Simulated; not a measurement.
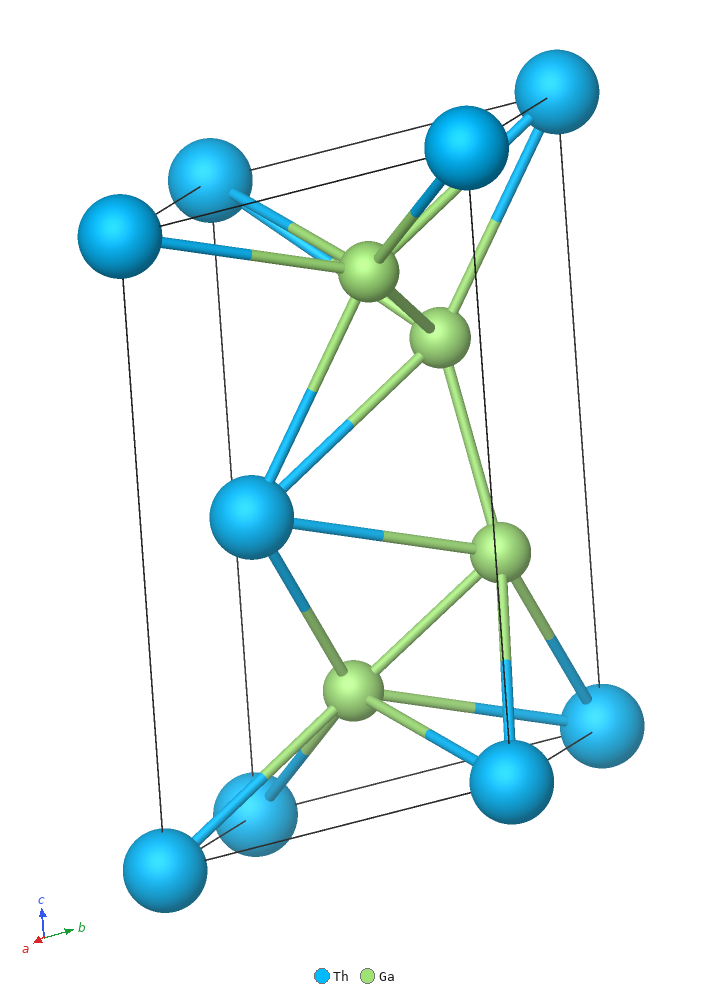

Ball-and-stick representation of a periodic structure, projected slightly off an axis. The edges of the simulation cell are marked.

```yaml
crystal:
  lattice:
    - [0.00000, 4.30139, 0.00000]
    - [4.30139, 0.00000, 0.00000]
    - [2.15070, 2.15070, -7.44648]
  atoms:
    - { symbol: Th, position: [0.00000, 0.00000, 0.00000] }
    - { symbol: Th, position: [0.75000, 0.25000, 0.50000] }
    - { symbol: Ga, position: [0.41300, 0.41300, 0.17400] }
    - { symbol: Ga, position: [0.16300, 0.66300, 0.67400] }
    - { symbol: Ga, position: [0.33700, 0.83700, 0.32600] }
    - { symbol: Ga, position: [0.58700, 0.58700, 0.82600] }
```

Level of theory: DFT, PAW plane waves, PBE. Settings were a kinetic-energy cutoff of 420 eV, Brillouin-zone sampling on an 8×8×8 mesh, Fermi-Dirac smearing of 0.1 eV, no spin polarisation.

> What does a Bader analysis give?

Th +1.42 e; Ga -0.71 e.

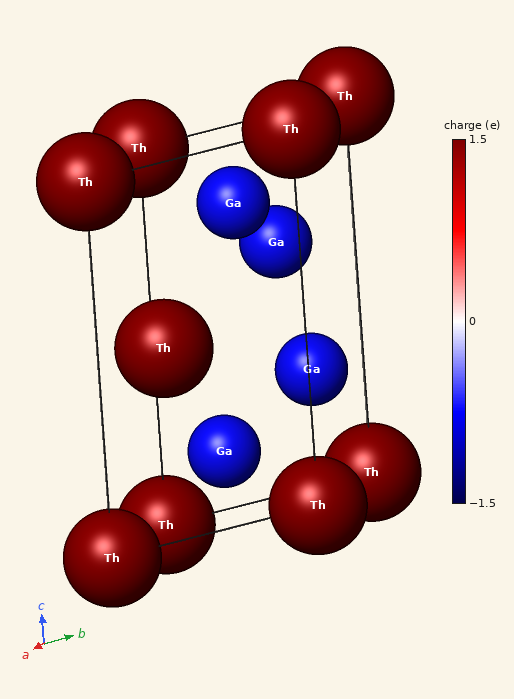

The atoms coloured by those charges.

Provenance: a structure as deposited in the Crystallography Open Database, scaled to 104.6 % of the listed volume; not relaxed. The program was used for an electronic-structure calculation on it.

At this level of theory the cell isn't at rest (force components up to 0.8 eV/Å), so its distances can differ from those at equilibrium, the more so the softer the solid.

Timing: the run behind this (6 atoms in its input) took 1.7 min (wall time) on one thread (processor not recorded). The program was a development build.
